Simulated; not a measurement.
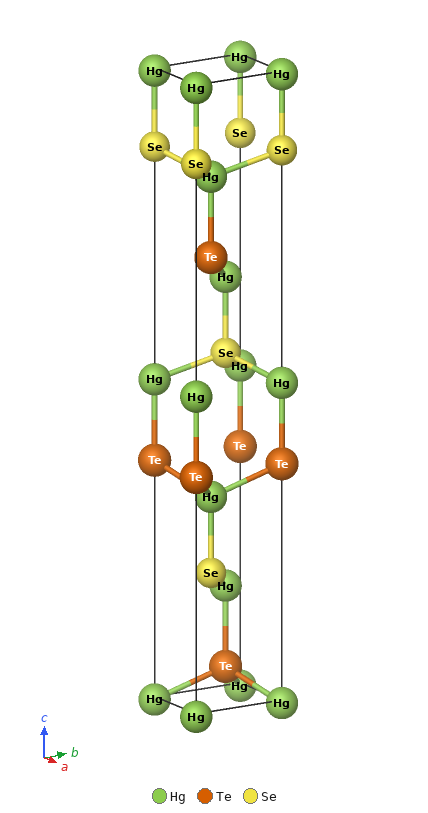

Crystal structure, ball-and-stick style, seen slightly off an axis. One conventional unit cell is framed, with atoms on its boundary repeated. Cell: a = 4.51 Å, b = 4.51 Å, c = 22.09 Å, α = 90.00°, β = 90.00°, γ = 120.00°.

Provenance: a structure listed in the Materials Project. Earlier steps of the study may have refined or changed the cell and positions. It was the input of a calculation with the program.

**Notes on the structure:**

The structure is one of Hg2TeSe. The symmetry is that of R3m (No. 160), on a rhombohedral (trigonal R) lattice. Content of the cell: 6 Hg, 3 Te, 3 Se (Z = 3). Te bonds to four Hg in a tetrahedral arrangement at about 2.8 Å. The neighbours of Se are four Hg in a tetrahedral arrangement at about 2.7 Å. Hg takes two kinds of site: 3a with three Te and one Se in a tetrahedral arrangement (about 2.8 Å to Te, 2.7 Å to Se); 3a with three Se and one Te in a tetrahedral arrangement (about 2.7 Å to Se, 2.8 Å to Te). The bonds build a three-dimensional framework.

Electronic-structure method: DFT r2SCAN, scalar-relativistic, plane waves, PAW. Parameters: E_cut = 500 eV, k-points about 0.14 Å⁻¹ apart, Gaussian smearing of 0.1 eV, no spin polarisation.

**Is it conducting or gapped at this level?**

No gap: in this calculation bands cross the Fermi level.

**State the Bader charges by element.**

Hg +0.23 to +0.38 e; Te -0.16 e; Se -0.44 e.

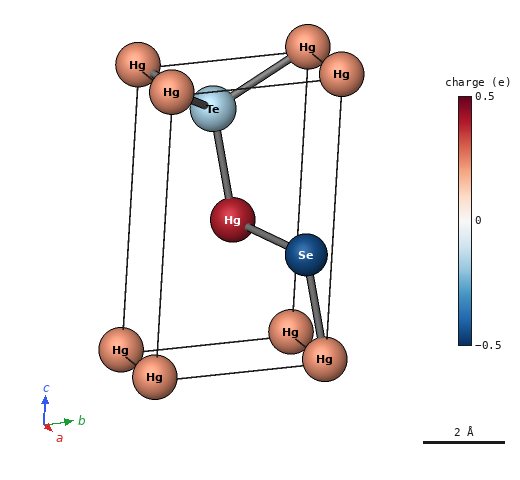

The atoms coloured by those charges. The run's cell of 4 atoms is drawn in a reduced setting, so axes and origin can differ from the first picture.

**Is the structure in equilibrium?**

Yes. All forces vanish to within 0.01 eV/Å. The pressure is 0.0 GPa, close to zero.

The r2SCAN single point behind this (4 atoms in its input) needed 6.9 min of wall time on one thread (processor not recorded). The program was a development build.
